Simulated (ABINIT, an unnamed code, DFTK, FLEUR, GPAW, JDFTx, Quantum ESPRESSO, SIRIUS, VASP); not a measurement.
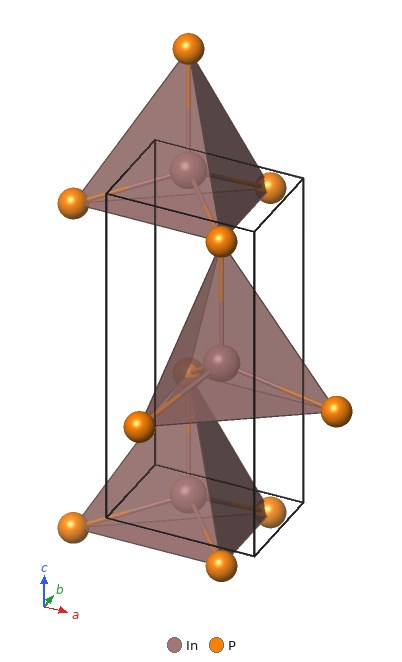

InP, wurtzite, space group P6₃mc (No. 186), a = 4.168 Å, b = 4.168 Å, c = 6.840 Å, α = 90.00°, β = 90.00°, γ = 120.00°. Polyhedral representation of a periodic structure, projected slightly off an axis. Lines trace the edges of the conventional unit cell. Some neighbours outside the box are added. The cell is a structure listed in the Materials Project. Other forms of this composition are known.

One fixed geometry in nine programs or potential sets. Alike in all runs: functional PBE; k mesh 7 × 7 × 4 on the run's cell of 4 atoms; occupations fermi-dirac, width 0.05 eV; no spin polarisation; no spin-orbit coupling. A dash marks a pressure that wasn't computed or isn't reliable.

| program | gap (eV) | pressure (GPa) |
| --- | --- | --- |
| SIRIUS (PseudoDojo 0.4.1 standard) | 0.65 | 1.8 |
| FLEUR (all-electron) | 0.65 | - |
| JDFTx (PseudoDojo 0.5 standard) | 0.65 | 1.8 |
| ABINIT (JTH PAW PBE v2.0) | 0.64 | 1.7 |
| Quantum ESPRESSO (SSSP 1.3 efficiency) | 0.66 | 1.8 |
| DFTK (PseudoDojo 0.4.1 standard) | 0.65 | 1.8 |
| VASP (PBE potentials, release 64 In_d, P) | 0.65 | 1.7 |
| GPAW (PAW data 1.2.1) | 0.65 | 1.5 |
| unnamed code (unnamed-code PAW soft_1) | ? | ? |

### Estimate the row of the unnamed code (unnamed-code PAW soft_1).

A gap of 0.66 eV and a pressure of 1.8 GPa. The other rows span 0.64 to 0.66 eV and 1.5 to 1.8 GPa.

### Is this cell larger or smaller than the equilibrium cell of this functional?

Smaller: all pressures given are positive (1.5 to 1.8 GPa), so its volume would grow, if only a little in a stiff crystal.

Gaps are the least found on the k-mesh; a mesh with odd divisions misses some points on the zone boundary, so where the band edges lie there the true gap is smaller. Plane-wave pressures hold the error of each finite cutoff.

Notes on single rows: JDFTx (PseudoDojo 0.5 standard): the empty levels aren't tightly converged.

How long it took:

|  | SIRIUS | FLEUR | JDFTx | ABINIT | Quantum ESPRESSO | DFTK | VASP | GPAW | unnamed code |
| --- | --- | --- | --- | --- | --- | --- | --- | --- | --- |
| wall time | - | - | - | - | - | - | - | - | 3.2 s |
| run on | 1 thread | 1 thread | 1 thread | 1 thread | 1 thread | 1 thread | 1 core | 1 thread | 1 thread |
| processor | Arm Neoverse V1 | Intel Xeon Platinum 8488C (Sapphire Rapids) | Arm Neoverse V2 | Arm Neoverse V1 | Arm Neoverse V2 | Intel Xeon Platinum 8375C (Ice Lake) | AMD EPYC 9R45 (Zen 5) | Arm Neoverse V1 | Intel Xeon at 2.3 GHz |
| launch command | several commands | `inpgen -f crystal.txt -profile fastHighL; fleur` | `jdftx -c 1 -i InP.in -o InP.out` | `abinit run.abi > log 2>&1` | several commands | `julia --threads=1 run.jl` | `mpirun -np 1 vasp_std > vasp.out` | `OMP_NUM_THREADS=1 python run.py` | `dft run input.yaml --threads 1 --pin off --max-ram 3584MiB --backend cpu --events-out ev --progress --plain --runs-dir out` |

Each run was timed once on a shared host, so it is rough. A time includes anything else that the run computed. The unnamed code was a development build. The version of Quantum ESPRESSO was 7.5.
